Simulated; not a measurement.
# Run report: Ba2ZnWO6, band-structure calculation (part 2 of 2)

Ba2ZnWO6 (Fm-3m, 10 atoms in the cell); DFT, PBE with spin-orbit coupling, plane waves, PAW; cutoff 420 eV, 6×6×6 k-mesh, fixed occupations. The structure derives from an entry of the Crystallography Open Database. The geometry comes from this level: r2SCAN.

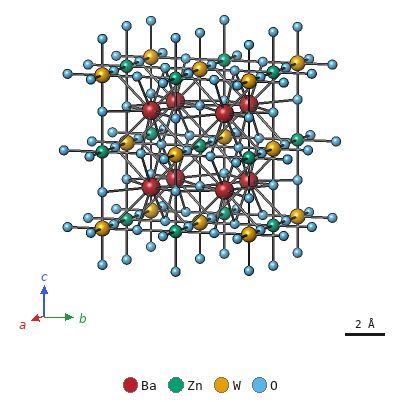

**Figure 1.** The input geometry (ball-and-stick view of the cell 4 times as large as that of the calculation, set on its symmetry axes, seen slightly off an axis; bonded neighbours outside the cell are drawn too). An atom can appear more than once, as a periodic image.

### File rho_z.tsv, continued
```
0.861938	6.747828e-1	0.000000e0	0.000000e0	0.000000e0	0.000000e0
1.005594	7.832858e-1	0.000000e0	0.000000e0	0.000000e0	0.000000e0
1.149250	8.803145e-1	0.000000e0	0.000000e0	0.000000e0	0.000000e0
1.292906	9.338576e-1	0.000000e0	0.000000e0	0.000000e0	0.000000e0
1.436563	9.260220e-1	0.000000e0	0.000000e0	0.000000e0	0.000000e0
1.580219	8.556488e-1	0.000000e0	0.000000e0	0.000000e0	0.000000e0
1.723875	7.378032e-1	0.000000e0	0.000000e0	0.000000e0	0.000000e0
1.867532	6.022072e-1	0.000000e0	0.000000e0	0.000000e0	0.000000e0
2.011188	4.820484e-1	0.000000e0	0.000000e0	0.000000e0	0.000000e0
2.154844	3.982493e-1	0.000000e0	0.000000e0	0.000000e0	0.000000e0
2.298500	3.612997e-1	0.000000e0	0.000000e0	0.000000e0	0.000000e0
2.442157	3.855004e-1	0.000000e0	0.000000e0	0.000000e0	0.000000e0
2.585813	4.778039e-1	0.000000e0	0.000000e0	0.000000e0	0.000000e0
2.729469	5.965332e-1	0.000000e0	0.000000e0	0.000000e0	0.000000e0
2.873125	6.527610e-1	0.000000e0	0.000000e0	0.000000e0	0.000000e0
3.016782	5.965332e-1	0.000000e0	0.000000e0	0.000000e0	0.000000e0
3.160438	4.778039e-1	0.000000e0	0.000000e0	0.000000e0	0.000000e0
3.304094	3.855004e-1	0.000000e0	0.000000e0	0.000000e0	0.000000e0
3.447751	3.612997e-1	0.000000e0	0.000000e0	0.000000e0	0.000000e0
3.591407	3.982493e-1	0.000000e0	0.000000e0	0.000000e0	0.000000e0
3.735063	4.820484e-1	0.000000e0	0.000000e0	0.000000e0	0.000000e0
3.878719	6.022072e-1	0.000000e0	0.000000e0	0.000000e0	0.000000e0
4.022376	7.378032e-1	0.000000e0	0.000000e0	0.000000e0	0.000000e0
4.166032	8.556488e-1	0.000000e0	0.000000e0	0.000000e0	0.000000e0
4.309688	9.260220e-1	0.000000e0	0.000000e0	0.000000e0	0.000000e0
4.453344	9.338576e-1	0.000000e0	0.000000e0	0.000000e0	0.000000e0
4.597001	8.803145e-1	0.000000e0	0.000000e0	0.000000e0	0.000000e0
4.740657	7.832858e-1	0.000000e0	0.000000e0	0.000000e0	0.000000e0
4.884313	6.747828e-1	0.000000e0	0.000000e0	0.000000e0	0.000000e0
5.027969	5.871933e-1	0.000000e0	0.000000e0	0.000000e0	0.000000e0
5.171626	5.333218e-1	0.000000e0	0.000000e0	0.000000e0	0.000000e0
5.315282	5.030416e-1	0.000000e0	0.000000e0	0.000000e0	0.000000e0
5.458938	4.819769e-1	0.000000e0	0.000000e0	0.000000e0	0.000000e0
5.602595	4.663669e-1	0.000000e0	0.000000e0	0.000000e0	0.000000e0
```

### File v_z.tsv
```
# z_ang	v_es[eV]	v_tot[eV]	b_x[eV]	b_y[eV]	b_z[eV]
# format = dft-planar-average/11
# xc	pbe
# density_cutoff_ev	1680
# datasets	Ba=:simpson_from_first_knot:soft	Zn=:simpson_from_first_knot:soft	W=:simpson_from_first_knot:soft	O=:simpson_from_first_knot:soft
# lattice	0.000000000	4.063212937	4.063212937
# lattice	4.063212937	0.000000000	4.063212937
# lattice	4.063212937	4.063212937	0.000000000
# sites	10
# site	56	2.031606468	2.031606468	2.031606468
# site	56	6.094819405	6.094819405	6.094819405
# site	30	4.063212937	4.063212937	4.063212937
# site	74	0.000000000	0.000000000	0.000000000
# site	8	1.927923692	4.063212937	4.063212937
# site	8	4.063212937	1.927923692	4.063212937
# site	8	6.198502181	4.063212937	4.063212937
# site	8	4.063212937	6.198502181	4.063212937
# site	8	4.063212937	4.063212937	1.927923692
# site	8	4.063212937	4.063212937	6.198502181
0.000000	6.004380e0	-3.769074e0	0.000000e0	0.000000e0	0.000000e0
0.143656	5.984724e0	-3.883179e0	0.000000e0	0.000000e0	0.000000e0
0.287313	5.921595e0	-4.216122e0	0.000000e0	0.000000e0	0.000000e0
0.430969	5.867102e0	-4.683917e0	0.000000e0	0.000000e0	0.000000e0
0.574625	5.421329e0	-5.651347e0	0.000000e0	0.000000e0	0.000000e0
0.718281	4.470957e0	-7.170755e0	0.000000e0	0.000000e0	0.000000e0
0.861938	3.494847e0	-8.680833e0	0.000000e0	0.000000e0	0.000000e0
1.005594	2.666572e0	-9.960116e0	0.000000e0	0.000000e0	0.000000e0
1.149250	2.023935e0	-1.093599e1	0.000000e0	0.000000e0	0.000000e0
1.292906	1.720613e0	-1.141130e1	0.000000e0	0.000000e0	0.000000e0
1.436563	1.909363e0	-1.121163e1	0.000000e0	0.000000e0	0.000000e0
1.580219	2.643217e0	-1.027359e1	0.000000e0	0.000000e0	0.000000e0
1.723875	3.768421e0	-8.752770e0	0.000000e0	0.000000e0	0.000000e0
1.867532	5.045141e0	-6.911690e0	0.000000e0	0.000000e0	0.000000e0
2.011188	6.403536e0	-4.876133e0	0.000000e0	0.000000e0	0.000000e0
2.154844	7.674986e0	-2.922872e0	0.000000e0	0.000000e0	0.000000e0
2.298500	8.381832e0	-1.610950e0	0.000000e0	0.000000e0	0.000000e0
2.442157	8.655222e0	-8.208323e-1	0.000000e0	0.000000e0	0.000000e0
2.585813	8.893043e0	-1.671435e-1	0.000000e0	0.000000e0	0.000000e0
2.729469	9.051575e0	2.721688e-1	0.000000e0	0.000000e0	0.000000e0
2.873125	9.118658e0	4.413774e-1	0.000000e0	0.000000e0	0.000000e0
3.016782	9.051575e0	2.721688e-1	0.000000e0	0.000000e0	0.000000e0
3.160438	8.893043e0	-1.671435e-1	0.000000e0	0.000000e0	0.000000e0
3.304094	8.655222e0	-8.208323e-1	0.000000e0	0.000000e0	0.000000e0
3.447751	8.381832e0	-1.610950e0	0.000000e0	0.000000e0	0.000000e0
3.591407	7.674986e0	-2.922872e0	0.000000e0	0.000000e0	0.000000e0
3.735063	6.403536e0	-4.876133e0	0.000000e0	0.000000e0	0.000000e0
3.878719	5.045141e0	-6.911690e0	0.000000e0	0.000000e0	0.000000e0
4.022376	3.768421e0	-8.752770e0	0.000000e0	0.000000e0	0.000000e0
4.166032	2.643217e0	-1.027359e1	0.000000e0	0.000000e0	0.000000e0
4.309688	1.909363e0	-1.121163e1	0.000000e0	0.000000e0	0.000000e0
4.453344	1.720613e0	-1.141130e1	0.000000e0	0.000000e0	0.000000e0
4.597001	2.023935e0	-1.093599e1	0.000000e0	0.000000e0	0.000000e0
4.740657	2.666572e0	-9.960116e0	0.000000e0	0.000000e0	0.000000e0
4.884313	3.494847e0	-8.680833e0	0.000000e0	0.000000e0	0.000000e0
5.027969	4.470957e0	-7.170755e0	0.000000e0	0.000000e0	0.000000e0
5.171626	5.421329e0	-5.651347e0	0.000000e0	0.000000e0	0.000000e0
5.315282	5.867102e0	-4.683917e0	0.000000e0	0.000000e0	0.000000e0
5.458938	5.921595e0	-4.216122e0	0.000000e0	0.000000e0	0.000000e0
5.602595	5.984724e0	-3.883179e0	0.000000e0	0.000000e0	0.000000e0
```

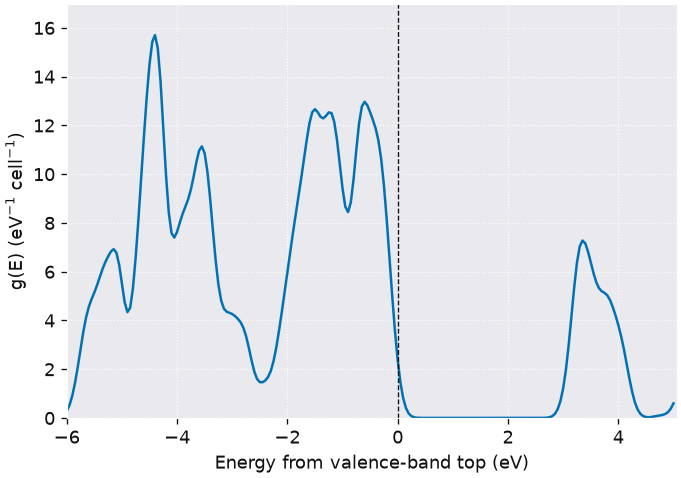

**Figure 2.** Density of states (the curve is built from the levels of the k mesh with Gaussians 0.3 eV wide, which also blur the band edges), with energies from the valence-band top. There is a gap of 3.02 eV on the k-point mesh. Small ripples come from the finite k-point mesh.

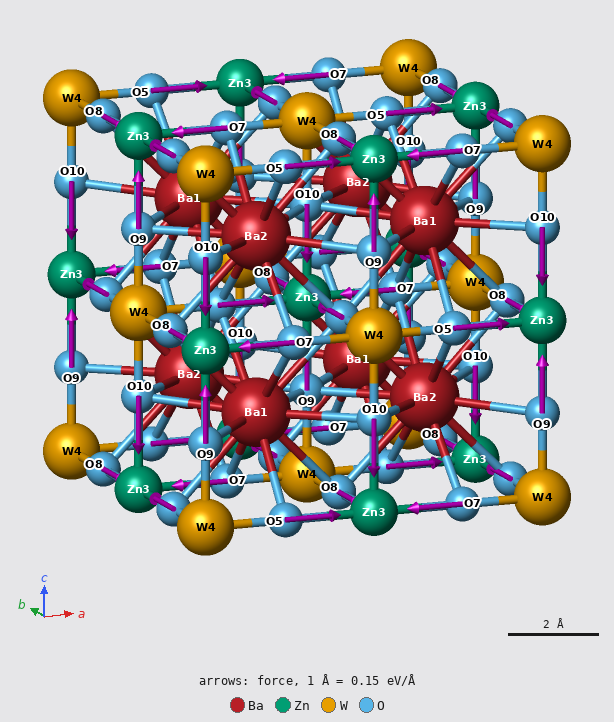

**Figure 3.** Forces on the atoms as pink arrows (ball-and-stick view of the cell 4 times as large as that of the calculation, set on its symmetry axes, seen slightly off an axis; atoms are numbered from 1 in the order of the input). The largest act on all 6 O atoms (0.20 eV/Å). The geometry is not a stationary point of this energy.

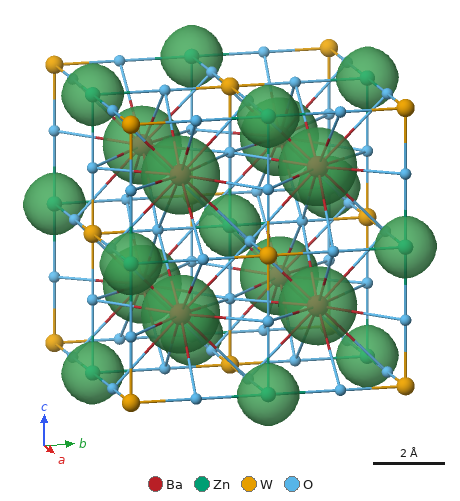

**Figure 4.** Isosurface of the valence pseudo-density at 0.5 e/Å³ (green), seen slightly off an axis. Sticks mark near contacts. The outline is the cell set on symmetry axes. At this value the density breaks into separate islands; it holds about 80 % of the electrons treated as valence (semicore included). It is pinched off along the Zn–O (2.14 Å) and Ba–O (2.87 Å) contacts. On the grid the lowest density along these lines, outside the cores, is 1 e/Å³ (W–O, 1.93 Å), 0.4 e/Å³ (Zn–O, 2.14 Å) and 0.16 e/Å³ (Ba–O, 2.87 Å). The plotted fields are those of the smooth pseudo-waves, so they aren't physical inside the PAW spheres.

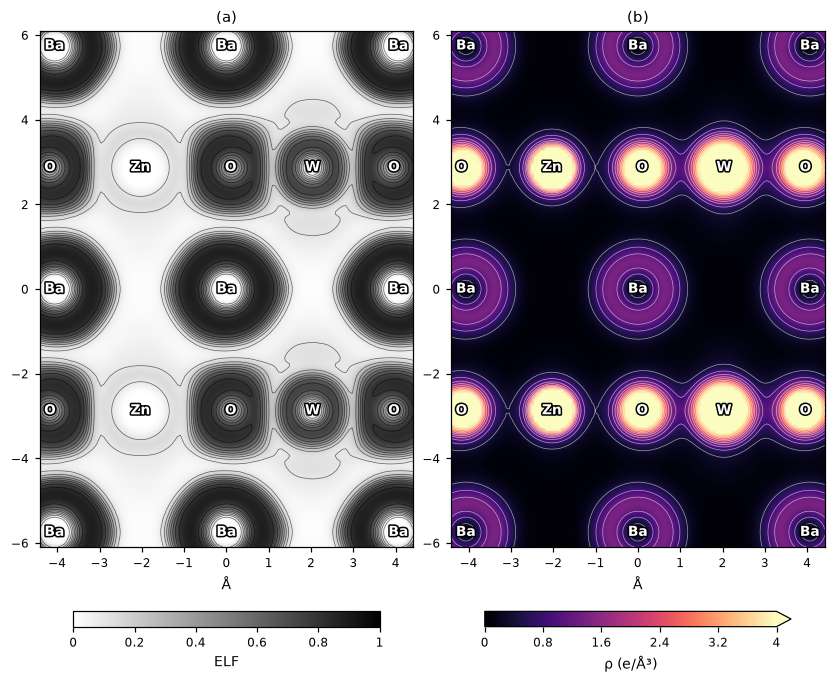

**Figure 5.** (a) ELF; (b) valence pseudo-density on the (011) plane of the conventional cell. Atoms in the plane: Ba, Zn, W and O. W–O (1.93 Å): ρ at the midpoint is about 1.1 e/Å³; the ELF peaks at about 0.80 in the valence shell of O, 0.6 Å from its nucleus, and drops to about 0.25 between the two atoms. Zn–O (2.14 Å): ρ at the midpoint is about 0.4 e/Å³; the ELF is about 0.15 at the midpoint. Ba–O (2.87 Å): ρ is about 0.18 e/Å³ halfway; the ELF is about 0.10 at the midpoint (a closed-shell, largely ionic contact). Away from the nuclei the density in this plane falls to 0.03 e/Å³ at its lowest. The strong features right at Ba and W lie inside the PAW spheres (semicore, d or f shells) and say nothing about bonding.

The run was set up as follows.

### The input
```yaml
crystal:
  lattice:
    - [0.0, 4.0632129367, 4.0632129367]
    - [4.0632129367, 0.0, 4.0632129367]
    - [4.0632129367, 4.0632129367, 0.0]
  atoms:
    - { symbol: Ba, position: [0.25, 0.25, 0.25] }
    - { symbol: Ba, position: [0.75, 0.75, 0.75] }
    - { symbol: Zn, position: [0.5, 0.5, 0.5] }
    - { symbol: W, position: [0.0, 0.0, 0.0] }
    - { symbol: O, position: [0.762758718, 0.237241282, 0.237241282] }
    - { symbol: O, position: [0.237241282, 0.762758718, 0.237241282] }
    - { symbol: O, position: [0.237241282, 0.762758718, 0.762758718] }
    - { symbol: O, position: [0.762758718, 0.237241282, 0.762758718] }
    - { symbol: O, position: [0.237241282, 0.237241282, 0.762758718] }
    - { symbol: O, position: [0.762758718, 0.762758718, 0.237241282] }
kpoints:
  mp_grid: { grid: [6, 6, 6] }
  band_path:
    path:
      - [0.0, 0.0, 0.0]
      - [0.5, 0.0, 0.5]
      - [0.625, 0.25, 0.625]
      - [0.375, 0.375, 0.75]
      - [0.5, 0.5, 0.5]
      - [0.5, 0.25, 0.75]
      - [0.0, 0.223958, -0.223958]
      - [0.0, 0.5, 0.5]
    npoints: 1
hamiltonian:
  xc: pbe
scf:
  occupations: { method: fixed }
  n_extra_bands: 12
magnetization:
  noncollinear: true
  spin_orbit: true
output:
  forces: true
  stress: true
  eigenvalues: true
  write_density: true
  write_potential: true
  elf: true
  volumetric_format: npy
```

### Key numbers

| quantity | value |
| --- | --- |
| outcome | converged |
| space group (tolerance 0.01 Å) | Fm-3m (225) |
| electrons treated | 82 |
| free energy | −29051.3212 eV |
| Fermi energy | 10.094 eV |
| gap on the k-point mesh | 3.02 eV |
| net moment of the cell | 0.00 μB |
| integrated absolute moment | 0.00 μB |
| pressure | 3.99 GPa |
| largest force (length of the vector) | 0.203 eV/Å |
| hardware | 1 × NVIDIA H100 80GB HBM3, 2 threads of AMD EPYC (Zen 3), 264 GiB of memory available, shared host |
| wall time | 9.3 s (CPU time 15 s) |
| peak memory | 1.5 GiB |
